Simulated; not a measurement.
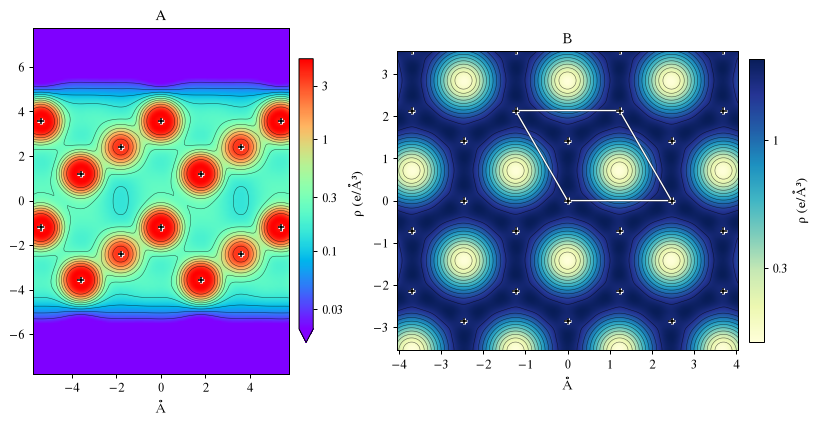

The valence pseudo-density of 2 systems, each on a plane through atoms (crosses mark nuclei in the plane).

All numbers below come from an electronic-structure code, DFT PBE+D3(BJ), scalar-relativistic, plane waves, PAW.

System 1: Nb2N (slab), the (110) plane of the calculation cell, a cut from vacuum to vacuum. 

```yaml
crystal:
  lattice:
    - [3.11649, 0.00000, 0.00000]
    - [-1.55824, 2.69896, 0.00000]
    - [0.00000, 0.00000, 41.64754]
  atoms:
    - { symbol: Nb, position: [0.33333, 0.66667, 0.47102] }
    - { symbol: Nb, position: [0.66667, 0.33333, 0.41432] }
    - { symbol: N, position: [0.00000, 0.00000, 0.44226] }
    - { symbol: Nb, position: [0.33333, 0.66667, 0.58568] }
    - { symbol: Nb, position: [0.66667, 0.33333, 0.52898] }
    - { symbol: N, position: [0.00000, 0.00000, 0.55774] }
```

System 2: C, the (001) plane of the conventional cell. Space group P6₃/mmc.

Match each panel to its system.

Panel A is system 1, Nb2N: the plane holds Nb and N. Nb–N (2.14 Å): the density is about 0.65 e/Å³ at the midpoint. Panel B is system 2, C: the plane holds C. C–C (1.42 Å): ρ at the midpoint is about 2 e/Å³.

Wall-clock times: PBE+D3(BJ) cell relaxation (4 atoms), 53 s on one thread of Arm Neoverse V2; PBE+D3(BJ) relaxation (6 atoms), 10 min on 2 threads of AMD EPYC 7571. The times give a sense of scale, and aren't a controlled comparison. The hosts were shared with other jobs. The program was a development build.
